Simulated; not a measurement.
**Run report: Au, geometry relaxation (part 3 of 3)**

Au (slab, 24 atoms in the cell); DFT PBE, scalar-relativistic, plane waves, PAW, no spin polarisation; cutoff 420 eV, 2×12×1 k-mesh, Gaussian smearing of 0.1 eV. The structure derives from an entry of the Crystallography Open Database. The input holds or restrains some coordinates. It belongs to a series of runs on one base structure; here: flat (0 0 1) slab.

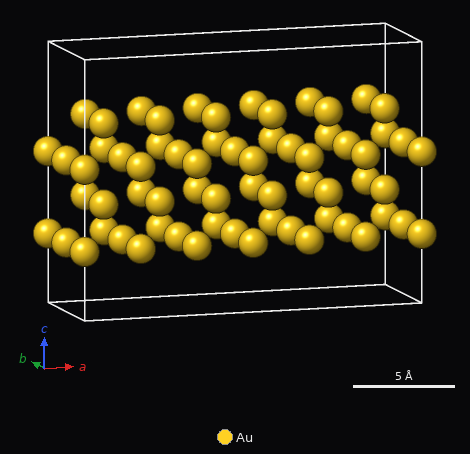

Fig. 1: The geometry at step 2 of the log (spheres-only view of the 1 × 2 repeat of the cell, with the vacuum cut short, seen slightly off an axis).

## Output, continued
```
--- Relaxed structure (3 steps of the walk, 3 accepted, 0 SCFs on fresh bases) ---
  F+E_penalty+E_count = -315578.09957562 eV   max|allowed force component| = 1.471e-3 eV/Å
  atoms:
    - { symbol: Au, position: [0.0, 0.0, 0.0738326082] }
    - { symbol: Au, position: [0.08333333333333334, 0.4999999999999999, 0.17616739179999996] }
    - { symbol: Au, position: [0.16666666666666666, 0.9999999999999998, 0.0738326082] }
    - { symbol: Au, position: [0.24999999999999997, 0.4999999999999999, 0.17616739179999996] }
    - { symbol: Au, position: [0.33333333333333337, 0.9999999999999998, 0.0738326082] }
    - { symbol: Au, position: [0.4166666666666666, 0.4999999999999999, 0.17616739179999996] }
    - { symbol: Au, position: [0.49999999999999994, 0.9999999999999998, 0.0738326082] }
    - { symbol: Au, position: [0.5833333333333333, 0.4999999999999999, 0.17616739179999996] }
    - { symbol: Au, position: [0.6666666666666666, 0.9999999999999998, 0.0738326082] }
    - { symbol: Au, position: [0.75, 0.4999999999999999, 0.17616739179999996] }
    - { symbol: Au, position: [0.8333333333333331, 0.9999999999999998, 0.0738326082] }
    - { symbol: Au, position: [0.9166666666666665, 0.4999999999999999, 0.17616739179999996] }
    - { symbol: Au, position: [-4.867214094003127e-35, -7.687675370183475e-20, 0.2783017497542633] }
    - { symbol: Au, position: [0.08333333333333334, 0.4999999999999999, 0.3791076582551272] }
    - { symbol: Au, position: [0.16666666666666666, 0.9999999999999998, 0.2783017497542633] }
    - { symbol: Au, position: [0.24999999999999997, 0.4999999999999999, 0.3791076582551272] }
    - { symbol: Au, position: [0.33333333333333337, 0.9999999999999998, 0.2783017497542633] }
    - { symbol: Au, position: [0.4166666666666666, 0.4999999999999999, 0.3791076582551272] }
    - { symbol: Au, position: [0.49999999999999994, 0.9999999999999998, 0.2783017497542633] }
    - { symbol: Au, position: [0.5833333333333333, 0.4999999999999999, 0.3791076582551272] }
    - { symbol: Au, position: [0.6666666666666666, 0.9999999999999998, 0.2783017497542633] }
    - { symbol: Au, position: [0.75, 0.4999999999999999, 0.3791076582551272] }
    - { symbol: Au, position: [0.8333333333333331, 0.9999999999999998, 0.2783017497542633] }
    - { symbol: Au, position: [0.9166666666666665, 0.4999999999999999, 0.3791076582551272] }
--- Löwdin populations: 24 sites ---
  site symbol       q [e]
     0     Au     18.9389
     1     Au     18.8159
     2     Au     18.9389
     3     Au     18.8159
     4     Au     18.9389
     5     Au     18.8159
     6     Au     18.9389
     7     Au     18.8159
     8     Au     18.9389
     9     Au     18.8159
    10     Au     18.9389
    11     Au     18.8159
    12     Au     18.8135
    13     Au     18.9366
    14     Au     18.8135
    15     Au     18.9366
    16     Au     18.8135
    17     Au     18.9366
    18     Au     18.8135
    19     Au     18.9366
    20     Au     18.8135
    21     Au     18.9366
    22     Au     18.8135
    23     Au     18.9366
  spilling = 0.006515 (of n_electrons = 456.000000)
```

## File populations.tsv
```
# site	symbol	l	j	q
# orbitals = lowdin
# n_electrons = 456.000000
# spilling = 0.006515
0	Au	0_5S	-	1.997066
0	Au	0_6S	-	1.152350
0	Au	1_5P	-	5.998537
0	Au	2_5D	-	9.790928
1	Au	0_5S	-	1.995367
1	Au	0_6S	-	1.055596
1	Au	1_5P	-	5.998847
1	Au	2_5D	-	9.766083
2	Au	0_5S	-	1.997066
2	Au	0_6S	-	1.152350
2	Au	1_5P	-	5.998537
2	Au	2_5D	-	9.790928
3	Au	0_5S	-	1.995367
3	Au	0_6S	-	1.055596
3	Au	1_5P	-	5.998847
3	Au	2_5D	-	9.766083
4	Au	0_5S	-	1.997066
4	Au	0_6S	-	1.152350
4	Au	1_5P	-	5.998537
4	Au	2_5D	-	9.790928
5	Au	0_5S	-	1.995367
5	Au	0_6S	-	1.055596
5	Au	1_5P	-	5.998847
5	Au	2_5D	-	9.766083
6	Au	0_5S	-	1.997066
6	Au	0_6S	-	1.152350
6	Au	1_5P	-	5.998537
6	Au	2_5D	-	9.790928
7	Au	0_5S	-	1.995367
7	Au	0_6S	-	1.055596
7	Au	1_5P	-	5.998847
7	Au	2_5D	-	9.766083
8	Au	0_5S	-	1.997066
8	Au	0_6S	-	1.152350
8	Au	1_5P	-	5.998537
8	Au	2_5D	-	9.790928
9	Au	0_5S	-	1.995367
9	Au	0_6S	-	1.055596
9	Au	1_5P	-	5.998847
9	Au	2_5D	-	9.766083
10	Au	0_5S	-	1.997066
10	Au	0_6S	-	1.152350
10	Au	1_5P	-	5.998537
10	Au	2_5D	-	9.790928
11	Au	0_5S	-	1.995367
11	Au	0_6S	-	1.055596
11	Au	1_5P	-	5.998847
11	Au	2_5D	-	9.766083
12	Au	0_5S	-	1.995261
12	Au	0_6S	-	1.054384
12	Au	1_5P	-	5.998838
12	Au	2_5D	-	9.764985
13	Au	0_5S	-	1.996990
13	Au	0_6S	-	1.150938
13	Au	1_5P	-	5.998494
13	Au	2_5D	-	9.790170
14	Au	0_5S	-	1.995261
14	Au	0_6S	-	1.054384
14	Au	1_5P	-	5.998838
14	Au	2_5D	-	9.764985
15	Au	0_5S	-	1.996990
15	Au	0_6S	-	1.150938
15	Au	1_5P	-	5.998494
15	Au	2_5D	-	9.790170
16	Au	0_5S	-	1.995261
16	Au	0_6S	-	1.054384
16	Au	1_5P	-	5.998838
16	Au	2_5D	-	9.764985
17	Au	0_5S	-	1.996990
17	Au	0_6S	-	1.150938
17	Au	1_5P	-	5.998494
17	Au	2_5D	-	9.790170
18	Au	0_5S	-	1.995261
18	Au	0_6S	-	1.054384
18	Au	1_5P	-	5.998838
18	Au	2_5D	-	9.764985
19	Au	0_5S	-	1.996990
19	Au	0_6S	-	1.150938
19	Au	1_5P	-	5.998494
19	Au	2_5D	-	9.790170
20	Au	0_5S	-	1.995261
20	Au	0_6S	-	1.054384
20	Au	1_5P	-	5.998838
20	Au	2_5D	-	9.764985
21	Au	0_5S	-	1.996990
21	Au	0_6S	-	1.150938
21	Au	1_5P	-	5.998494
21	Au	2_5D	-	9.790170
22	Au	0_5S	-	1.995261
22	Au	0_6S	-	1.054384
22	Au	1_5P	-	5.998838
22	Au	2_5D	-	9.764985
23	Au	0_5S	-	1.996990
23	Au	0_6S	-	1.150938
23	Au	1_5P	-	5.998494
23	Au	2_5D	-	9.790170
```

## Trajectory as extended XYZ (Å, eV, eV/Å), 3 frames, from step=1 to step=3
```
24
Lattice="17.6414 0.0000 0.0000 0.0000 2.9402 0.0000 0.0000 0.0000 20.3162" Properties=species:S:1:pos:R:3:forces:R:3 step=1 energy=-315578.08865
Au    0.0000    0.0000    1.5000    0.0000   0.0000   0.1107
Au    1.4701    1.4701    3.5791    0.0000   0.0000  -0.0892
Au    2.9402    2.9402    1.5000    0.0000   0.0000   0.1107
Au    4.4103    1.4701    3.5791    0.0000   0.0000  -0.0892
Au    5.8805    2.9402    1.5000    0.0000   0.0000   0.1107
Au    7.3506    1.4701    3.5791    0.0000   0.0000  -0.0892
Au    8.8207    2.9402    1.5000    0.0000   0.0000   0.1107
Au   10.2908    1.4701    3.5791    0.0000   0.0000  -0.0892
Au   11.7609    2.9402    1.5000    0.0000   0.0000   0.1107
Au   13.2310    1.4701    3.5791    0.0000   0.0000  -0.0892
Au   14.7012    2.9402    1.5000    0.0000   0.0000   0.1107
Au   16.1713    1.4701    3.5791    0.0000   0.0000  -0.0892
Au    0.0000    0.0000    5.6581    0.0000   0.0000   0.0892
Au    1.4701    1.4701    7.7372    0.0000   0.0000  -0.1107
Au    2.9402    2.9402    5.6581    0.0000   0.0000   0.0892
Au    4.4103    1.4701    7.7372    0.0000   0.0000  -0.1107
Au    5.8805    2.9402    5.6581    0.0000   0.0000   0.0892
Au    7.3506    1.4701    7.7372    0.0000   0.0000  -0.1107
Au    8.8207    2.9402    5.6581    0.0000   0.0000   0.0892
Au   10.2908    1.4701    7.7372    0.0000   0.0000  -0.1107
Au   11.7609    2.9402    5.6581    0.0000   0.0000   0.0892
Au   13.2310    1.4701    7.7372    0.0000   0.0000  -0.1107
Au   14.7012    2.9402    5.6581    0.0000   0.0000   0.0892
Au   16.1713    1.4701    7.7372    0.0000   0.0000  -0.1107
24
Lattice="17.6414 0.0000 0.0000 0.0000 2.9402 0.0000 0.0000 0.0000 20.3162" Properties=species:S:1:pos:R:3:forces:R:3 step=2 energy=-315578.09465
Au    0.0000    0.0000    1.5000    0.0000   0.0000   0.1062
Au    1.4701    1.4701    3.5791    0.0000   0.0000  -0.1304
Au    2.9402    2.9402    1.5000    0.0000   0.0000   0.1062
Au    4.4103    1.4701    3.5791    0.0000   0.0000  -0.1304
Au    5.8805    2.9402    1.5000    0.0000   0.0000   0.1062
Au    7.3506    1.4701    3.5791    0.0000   0.0000  -0.1304
Au    8.8207    2.9402    1.5000    0.0000   0.0000   0.1062
Au   10.2908    1.4701    3.5791    0.0000   0.0000  -0.1304
Au   11.7609    2.9402    1.5000    0.0000   0.0000   0.1062
Au   13.2310    1.4701    3.5791    0.0000   0.0000  -0.1304
Au   14.7012    2.9402    1.5000    0.0000   0.0000   0.1062
Au   16.1713    1.4701    3.5791    0.0000   0.0000  -0.1304
Au    0.0000    0.0000    5.6477    0.0000   0.0000  -0.0524
Au    1.4701    1.4701    7.6754    0.0000   0.0000   0.0765
Au    2.9402    2.9402    5.6477    0.0000   0.0000  -0.0524
Au    4.4103    1.4701    7.6754    0.0000   0.0000   0.0765
Au    5.8805    2.9402    5.6477    0.0000   0.0000  -0.0524
Au    7.3506    1.4701    7.6754    0.0000   0.0000   0.0765
Au    8.8207    2.9402    5.6477    0.0000   0.0000  -0.0524
Au   10.2908    1.4701    7.6754    0.0000   0.0000   0.0765
Au   11.7609    2.9402    5.6477    0.0000   0.0000  -0.0524
Au   13.2310    1.4701    7.6754    0.0000   0.0000   0.0765
Au   14.7012    2.9402    5.6477    0.0000   0.0000  -0.0524
Au   16.1713    1.4701    7.6754    0.0000   0.0000   0.0765
24
Lattice="17.6414 0.0000 0.0000 0.0000 2.9402 0.0000 0.0000 0.0000 20.3162" Properties=species:S:1:pos:R:3:forces:R:3 step=3 energy=-315578.09958
Au    0.0000    0.0000    1.5000    0.0000   0.0000   0.1085
Au    1.4701    1.4701    3.5791    0.0000   0.0000  -0.1063
Au    2.9402    2.9402    1.5000    0.0000   0.0000   0.1085
Au    4.4103    1.4701    3.5791    0.0000   0.0000  -0.1063
Au    5.8805    2.9402    1.5000    0.0000   0.0000   0.1085
Au    7.3506    1.4701    3.5791    0.0000   0.0000  -0.1063
Au    8.8207    2.9402    1.5000    0.0000   0.0000   0.1085
Au   10.2908    1.4701    3.5791    0.0000   0.0000  -0.1063
Au   11.7609    2.9402    1.5000    0.0000   0.0000   0.1085
Au   13.2310    1.4701    3.5791    0.0000   0.0000  -0.1063
Au   14.7012    2.9402    1.5000    0.0000   0.0000   0.1085
Au   16.1713    1.4701    3.5791    0.0000   0.0000  -0.1063
Au    0.0000    0.0000    5.6540    0.0000   0.0000  -0.0008
Au    1.4701    1.4701    7.7020    0.0000   0.0000  -0.0015
Au    2.9402    2.9402    5.6540    0.0000   0.0000  -0.0008
Au    4.4103    1.4701    7.7020    0.0000   0.0000  -0.0015
Au    5.8805    2.9402    5.6540    0.0000   0.0000  -0.0008
Au    7.3506    1.4701    7.7020    0.0000   0.0000  -0.0015
Au    8.8207    2.9402    5.6540    0.0000   0.0000  -0.0008
Au   10.2908    1.4701    7.7020    0.0000   0.0000  -0.0015
Au   11.7609    2.9402    5.6540    0.0000   0.0000  -0.0008
Au   13.2310    1.4701    7.7020    0.0000   0.0000  -0.0015
Au   14.7012    2.9402    5.6540    0.0000   0.0000  -0.0008
Au   16.1713    1.4701    7.7020    0.0000   0.0000  -0.0015
```

The run was set up as follows.

## Input file
```yaml
crystal:
  lattice:
    - [17.6413806808, 0.0, 0.0]
    - [0.0, 2.9402301135, 0.0]
    - [0.0, 0.0, 20.3162266059]
  atoms:
    - { symbol: Au, position: [0.0, 0.0, 0.0738326082] }
    - { symbol: Au, position: [0.0833333333, 0.5, 0.1761673918] }
    - { symbol: Au, position: [0.1666666667, 1.0, 0.0738326082] }
    - { symbol: Au, position: [0.25, 0.5, 0.1761673918] }
    - { symbol: Au, position: [0.3333333333, 1.0, 0.0738326082] }
    - { symbol: Au, position: [0.4166666667, 0.5, 0.1761673918] }
    - { symbol: Au, position: [0.5, 1.0, 0.0738326082] }
    - { symbol: Au, position: [0.5833333333, 0.5, 0.1761673918] }
    - { symbol: Au, position: [0.6666666667, 1.0, 0.0738326082] }
    - { symbol: Au, position: [0.75, 0.5, 0.1761673918] }
    - { symbol: Au, position: [0.8333333333, 1.0, 0.0738326082] }
    - { symbol: Au, position: [0.9166666667, 0.5, 0.1761673918] }
    - { symbol: Au, position: [0.0, 0.0, 0.2785021753] }
    - { symbol: Au, position: [0.0833333333, 0.5, 0.3808369588] }
    - { symbol: Au, position: [0.1666666667, 1.0, 0.2785021753] }
    - { symbol: Au, position: [0.25, 0.5, 0.3808369588] }
    - { symbol: Au, position: [0.3333333333, 1.0, 0.2785021753] }
    - { symbol: Au, position: [0.4166666667, 0.5, 0.3808369588] }
    - { symbol: Au, position: [0.5, 1.0, 0.2785021753] }
    - { symbol: Au, position: [0.5833333333, 0.5, 0.3808369588] }
    - { symbol: Au, position: [0.6666666667, 1.0, 0.2785021753] }
    - { symbol: Au, position: [0.75, 0.5, 0.3808369588] }
    - { symbol: Au, position: [0.8333333333, 1.0, 0.2785021753] }
    - { symbol: Au, position: [0.9166666667, 0.5, 0.3808369588] }
basis:
  ecutwfc: 420
kpoints:
  mp_grid: { grid: [2, 12, 1] }
hamiltonian:
  xc: pbe
scf:
  occupations: { method: gaussian, width: 0.1 }
output:
  forces: true
  eigenvalues: true
  populations: true
relax:
  adjacent_minimum: "off"
  f_tol: 0.02
  max_steps: 45
  constraints: [{ sites: [0, 1, 2, 3, 4, 5, 6, 7, 8, 9, 10, 11] }]
efield:
  axis: 3
  dipole_correction: true
  ramp_width: 0.04
```

Launched with:
```bash
dft run input.yaml --threads 4 --pin off --max-ram 11264MiB --backend cpu --events-out ev --progress --plain --runs-dir out
```

## Results in brief

- outcome: converged under the restraints of the input
- electrons treated: 456
- free energy: −315578.0996 eV
- Fermi energy: 4.827 eV
- gap on the k-point mesh: none (metallic)
- final volume: 1053.80 Å³
- largest force (length of the vector) at the end, held atoms and coordinates included: 0.109 eV/Å
- hardware: 4 threads of Intel Xeon @ 2.50GHz (Skylake/Cascade Lake), 189 GiB of memory available, shared host
- wall time: 13 min (CPU time 41 min)
- peak memory: 6.3 GiB

## Remarks

Spin–orbit coupling is left out, which matters for Au.
